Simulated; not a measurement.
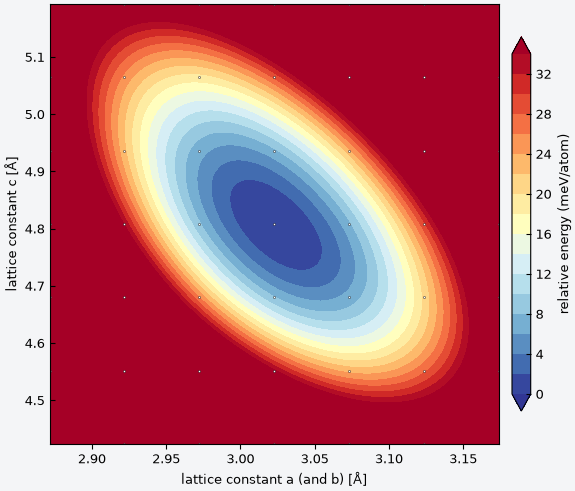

ZrTi (P-6m2, No. 187; 2 atoms in the cell). The energy is mapped over the lattice constants a and c of the conventional cell. First axis: lattice constant a (and b). Second axis: lattice constant c. Nothing is relaxed (symmetry fixes all fractional coordinates). The grid has 7 × 7 points. All energies are given in meV/atom relative to the lowest grid point. All numbers below come from DFT LDA, scalar-relativistic, plane waves, PAW. Settings: cutoff 520 eV, k-mesh 18×18×10 in the order of the run's cell vectors, gaussian smearing 0.15 eV, no spin polarisation.

The picture shows filled contours, dots at the grid points, one colour for all values above the top of the scale. Between grid points the surface is interpolated.

**Estimate the position of the minimum and the force constants in these coordinates.**

The interpolated minimum is at lattice constant a (and b) ≈ 3.023 Å, lattice constant c ≈ 4.808 Å. The curvatures there are about 12 eV/Å² and 1.9 eV/Å², with a cross term of about 2.7 eV/Å² (per cell of 2 atoms). Round the minimum the valley is strongly tilted: raising lattice constant a (and b) shifts the best value of lattice constant c downwards (coupling k₁₂/√(k₁₁k₂₂) about 0.6).

Run time: the run behind this (2 atoms in its input) took 24 min (wall time) on one thread of Arm Neoverse N1. Launch command: `dft run input.yaml --threads 1 --pin off --max-ram 2048MiB --backend cpu --events-out ev --progress --plain --runs-dir out`. The host was shared with other jobs. The program was a development build.
